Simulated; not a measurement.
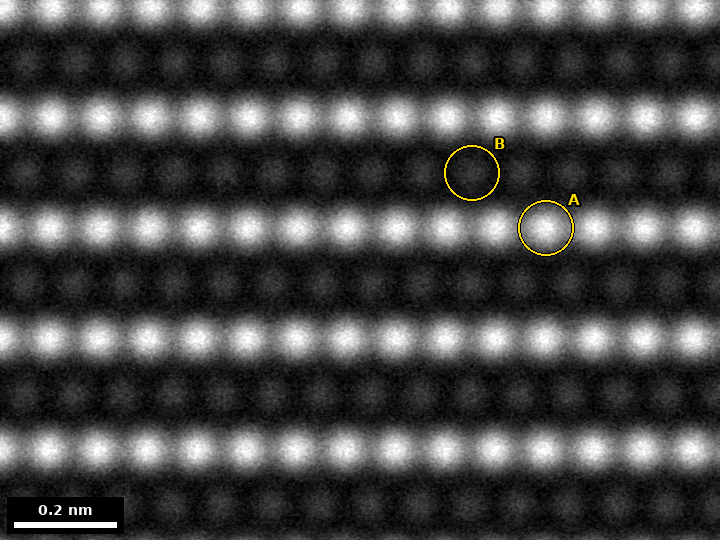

Integrated-DPC-like image of FeN (F-43m, No. 216) along [210]. Simulated as the projected potential of neutral atoms (B = 0.8 Å²) blurred by a 0.50 Å probe, the thin-sample limit of integrated differential phase contrast. Shot noise and a slight drift were added. Atomic positions: a calculation's starting geometry.

```
Fe N
1.0
     4.30700    0.00000    0.00000
     0.00000    4.30700    0.00000
     0.00000    0.00000    4.30700
Fe N
4 4
Cartesian
  0.0000 0.0000 0.0000
  0.0000 2.1535 2.1535
  2.1535 0.0000 2.1535
  2.1535 2.1535 0.0000
  1.0768 1.0768 1.0768
  1.0768 3.2303 3.2303
  3.2303 1.0768 3.2303
  3.2303 3.2303 1.0768
```

Question: Which atoms make up the marked columns?

Answer: A: Fe (1 Fe per 9.63 Å along the beam; the brightest kind). B: N (1 N per 9.63 Å along the beam; about 20 % of the brightest peak). Brightness is counted from the darkest point of the image.

Cost: the run behind this (4 atoms in its input) needed 2.1 min of wall time on 2 threads (processor not recorded). The program was a development build.
